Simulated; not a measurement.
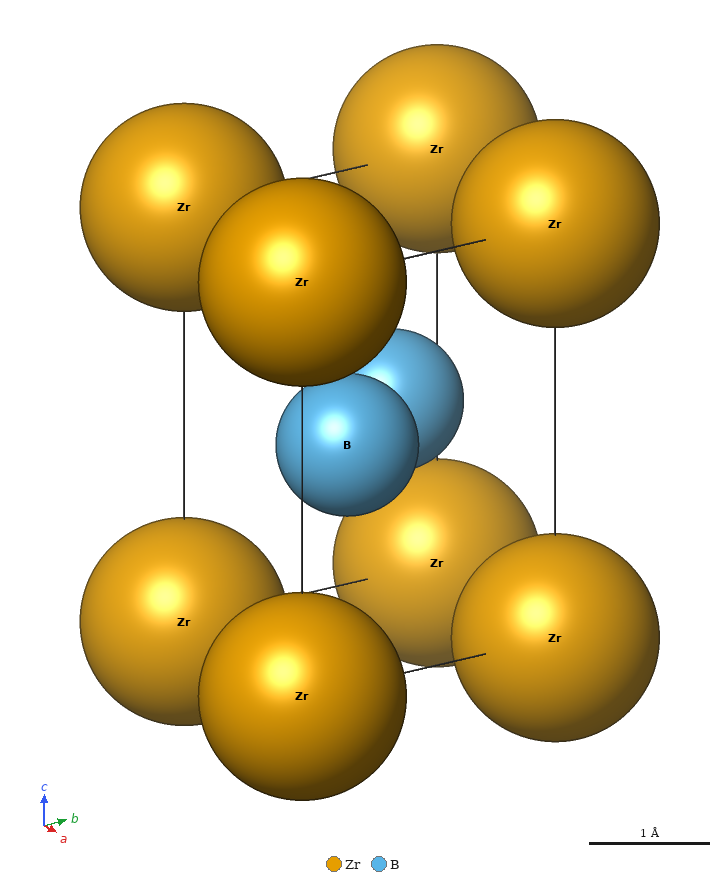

Spheres-only drawing of the structure, looking slightly off an axis. Atoms at the boundary of the conventional unit cell (the box) are drawn once for each face, edge or corner they touch. Cell: a = 3.17 Å, b = 3.17 Å, c = 3.54 Å, α = 90.00°, β = 90.00°, γ = 120.00°.

It goes back to a structure as deposited in the Crystallography Open Database. Earlier steps of the study may have refined or changed the cell and positions. It was run through an electronic-structure code as a DFT input.

> Characterise what is shown.

Its composition is ZrB2. Space group: P6/mmm (No. 191). Lattice: primitive hexagonal. Its structure type: AlB₂ type. With Z = 1, the cell contains 1 Zr, 2 B.

Method used: unnamed code, DFT PBE, scalar-relativistic, plane waves, PAW. It ran with a cutoff energy of 420 eV, the zone sampled with 18×18×14 points, Gaussian smearing of 0.1 eV, no spin polarisation.

> Metal or not?

A metal: bands cross the Fermi level.

> State the Bader charges by element.

Zr +1.56 e; B -0.78 e.

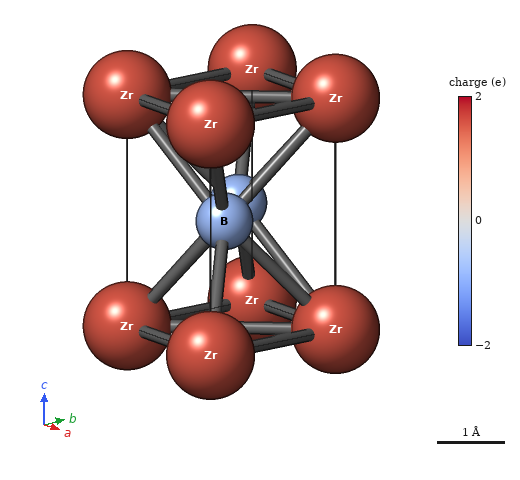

The atoms coloured by those charges. The run's cell of 3 atoms is drawn.

> Do the forces and the stress vanish for this geometry?

Yes. All forces vanish to within 0.01 eV/Å. The pressure is 0.0 GPa, close to zero.

Run time: the PBE single point behind this (3 atoms in its input) took 15 s of wall time on one thread of AMD EPYC 9R45 (Zen 5), with a peak memory of 0.49 GiB. Command: `dft run input.yaml --threads 1 --pin off --max-ram 2560MiB --backend cpu --events-out ev --progress --plain --runs-dir out`. The host was shared with other jobs. The program was a development build.
